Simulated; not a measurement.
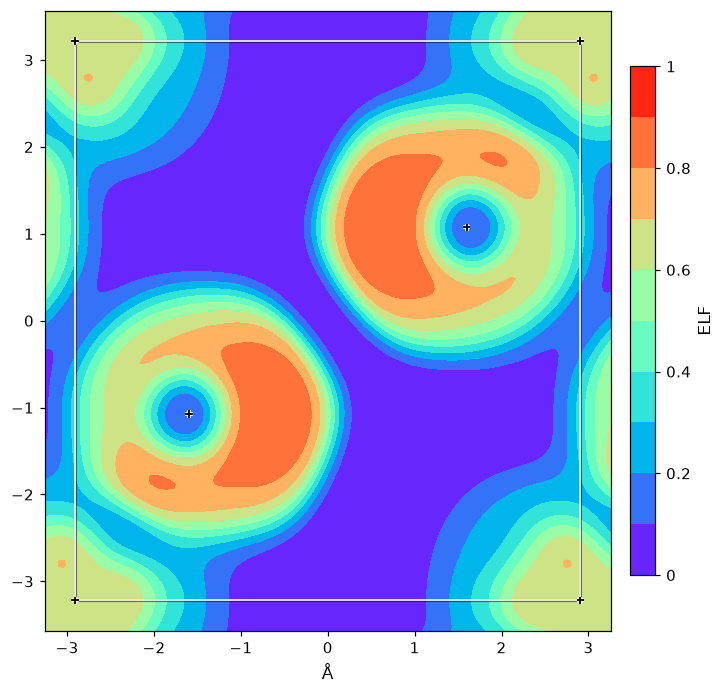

The electron localisation function on a plane through atoms (crosses mark nuclei in the plane).

Method: DFT r2SCAN, scalar-relativistic, plane waves, PAW.

Candidates:
A. PtS$_{2}$, a = 3.55 Å, b = 3.55 Å, c = 5.60 Å, α = 90.00°, β = 90.00°, γ = 120.00°. Space group P-3m1.
B. TaRu, a = 5.36 Å, b = 7.00 Å, c = 7.41 Å, α = 78.59°, β = 70.75°, γ = 75.83°. Space group P-1; a generated structure, not necessarily the stable one; computed without spin polarisation.
C. PtSe$_{2}$, a = 3.72 Å, b = 3.72 Å, c = 5.82 Å, α = 90.00°, β = 90.00°, γ = 120.00°. Space group P-3m1.

Which candidate gave the map?

Candidate C: PtSe$_{2}$ on the (110) plane of the conventional cell, which holds Pt and Se. Pt–Se (2.52 Å): the ELF is about 0.50 at the midpoint.

Timing: of two of the runs behind this, the shorter took 31 s of wall time and the longer 3.7 min, on 4 threads of AMD EPYC 7R43 (Zen 3) or Intel Xeon Platinum 8259CL (Skylake/Cascade Lake). Shared hosts; development build.
